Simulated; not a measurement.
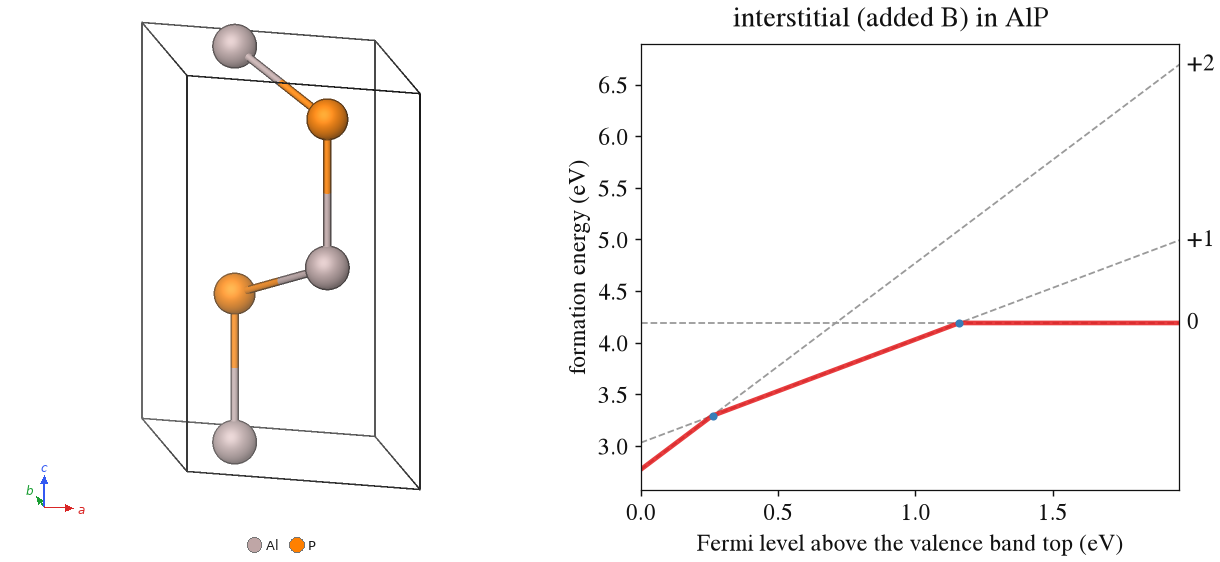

Method: charge states of a point defect in a periodic supercell, each relaxed, energies over the elements' standard states with the Fermi level at the host's valence band top, point-charge and potential alignment terms added, no band filling term, levels over that top; plane waves with PAW datasets; energies extrapolated to zero smearing. Level: PBE, allowed.

host atoms in supercell 16; wave cutoff 420 eV; k mesh 2×2×2; occupations Gaussian; smearing width 0.01 eV; k shift (0, 0, 0) (mesh steps); start displacement 0 Å; defect kind interstitial; added element B; defect place (0, 0, 0.1786) (fraction of the host cell vector); host gap 1.962 eV; static dielectric xx yy zz (10.22, 10.22, 10.99).

Cell as given: a = 3.888 Å, b = 3.888 Å, c = 6.381 Å, α = 90.00°, β = 90.00°, γ = 120.00°; 4 atoms.

Caption: Formation energy of each charge state against the Fermi level for interstitial (added B) in AlP. The thick line follows the lowest charge state; the axis spans the host's computed gap. The cell is drawn beside the plot.

The stable charge changes at 0.26 eV (+2/+1) and 1.16 eV (+1/0) above the valence band top. The lowest state is +2 at the valence band top, +1 at mid-gap and 0 at the conduction band bottom, 1.96 eV higher. With the Fermi level at mid-gap the formation energy is 4.0 eV against the elements' standard states.

Keep in mind: a crossing between the sampled k points may be missed; charged cell in a neutralising background; coarse k mesh; fractional moment from partly filled bands; narrow smearing for a metal; potential alignment in doubt; small supercell; symmetry that the supercell leaves at the site kept.

Wall times: PBE single point (16 atoms), 3 s on 4 threads of Arm Neoverse N1; PBE relaxation (3 runs, 17 atoms), 8.4 to 28 s each on 4 threads of Intel Xeon at 2.7 GHz. Launch command of the longest: `dft run input.yaml --threads 4 --pin off --max-ram 10240MiB --backend cpu --events-out ev --progress --plain --runs-dir out`. This isn't a like-for-like benchmark. The machines were shared with other jobs. The program was a development build.
